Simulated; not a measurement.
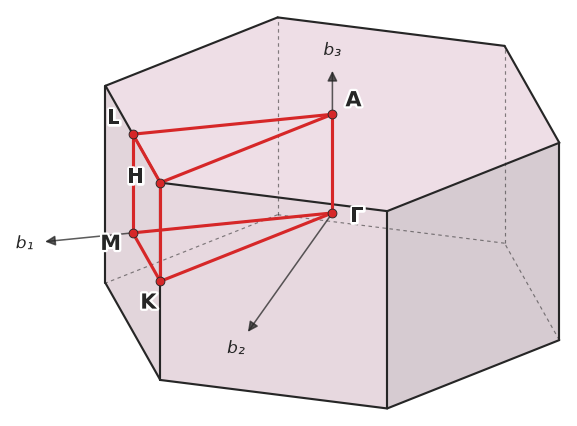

For K, the end point of a relaxation at fixed volume with the program, DFT PBE, spin-orbit coupling, plane waves, PAW; the starting structure was generated, so it need not be a known form of this composition: the first Brillouin zone and its special points. The drawing is computed from the coordinates (standard cell, symmetry found to 0.002 Å).

Space group P6₃/mmc (No. 194); a = 4.665 Å, b = 4.665 Å, c = 7.620 Å, α = 90.00°, β = 90.00°, γ = 120.00°.

Labels and path follow the convention of Hinuma et al. (2017), as computed by seekpath; the arrows show the directions of the reciprocal primitive vectors b₁, b₂, b₃, in which coordinates are given; lengths include the factor 2π.

> List the special points with their coordinates and distances from Γ.

| point | k₁ | k₂ | k₃ | length of k (1/Å) |
| --- | --- | --- | --- | --- |
| Γ | 0 | 0 | 0 | 0.000 |
| A | 0 | 0 | 1/2 | 0.412 |
| K | 1/3 | 1/3 | 0 | 0.898 |
| H | 1/3 | 1/3 | 1/2 | 0.988 |
| M | 1/2 | 0 | 0 | 0.778 |
| L | 1/2 | 0 | 1/2 | 0.880 |

> What is the zone's volume?

(2π)³ over the primitive cell's volume of 143.63 Å³: 1.73 Å⁻³.

The PBE fixed-volume relaxation with spin-orbit coupling behind this (2 atoms in its input) took 37 s on 4 threads (processor not recorded). The program was a development build.
